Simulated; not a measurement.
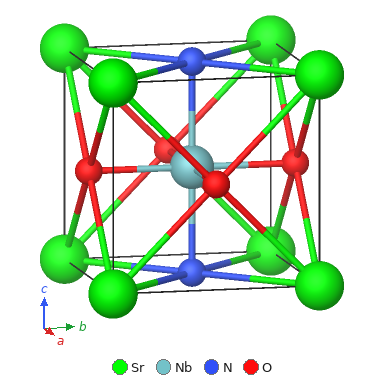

System: SrNbNO₂, space group P4/mmm (No. 123). The picture shows the cell.

Starting cell:
```yaml
crystal:
  lattice:
    - [4.05390, 0.00000, 0.00000]
    - [0.00000, 4.05390, 0.00000]
    - [0.00000, 0.00000, 4.09189]
  atoms:
    - { symbol: Sr, position: [0.00000, 0.00000, 0.00000] }
    - { symbol: Nb, position: [0.50000, 0.50000, 0.50000] }
    - { symbol: N, position: [0.50000, 0.50000, 0.00000] }
    - { symbol: O, position: [0.50000, 0.00000, 0.50000] }
    - { symbol: O, position: [0.00000, 0.50000, 0.50000] }
```

Method: deformation of a crystal at fixed volume, lengths along the axis scaled against those across it, fractional coordinates fixed, by plane-wave density functional theory with PAW datasets, free energies less that of the undisturbed cell, pressure positive in compression; scalar-relativistic. Level: PBE, no spin polarisation.

wave cutoff 420 eV; k mesh 14×14×14; occupations Gaussian; smearing width 0.15 eV; k shift (0, 0, 0) (mesh steps); start relaxed; path tetragonal; axis direction (0, 0, 1) (Cartesian unit vector).

What does the calculation give for the energy change and pressure against relative axial ratio? The relative axial ratio takes the values 0.85, 0.92, 1.00, 1.10, 1.20.

The energy change is 248 meV/atom at relative axial ratio 0.85 and 231 meV/atom at 1.20; the lowest computed point is at relative axial ratio 1.00 (0 meV/atom). The pressure goes from 8.556 GPa at relative axial ratio 0.85 to 8.702 GPa at 1.20, not monotonically, with a low of −0.002 GPa at 1.00.

| axial ratio relative to the start | energy change (meV/atom) | pressure (GPa) |
| --- | --- | --- |
| 0.85 | 248 | 8.556 |
| 0.92 | 60 | 2.734 |
| 1.00 | 0 | −0.002 |
| 1.10 | 66 | 2.015 |
| 1.20 | 231 | 8.702 |

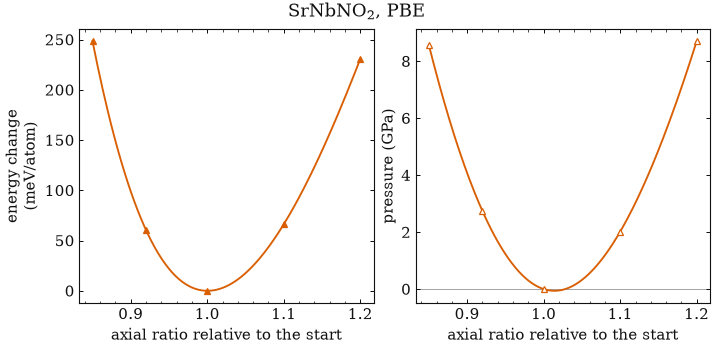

Limits of the calculation: no spin polarisation, a magnetic state may lie lower; the atomic fractions, and in a volume scan the shape, are frozen while scaling, which makes layered, chain and framework solids too stiff.

Time and hardware: 5 of the runs behind this (PBE single point; inputs of 5 atoms) needed 26 to 34 s of wall time each (median 26 s), on one thread of Arm Neoverse V1. Launch command: `dft run input.yaml --threads 1 --pin off --max-ram 2560MiB --backend cpu --events-out ev --progress --plain --runs-dir out`. The hosts were shared, and the program was a development build.
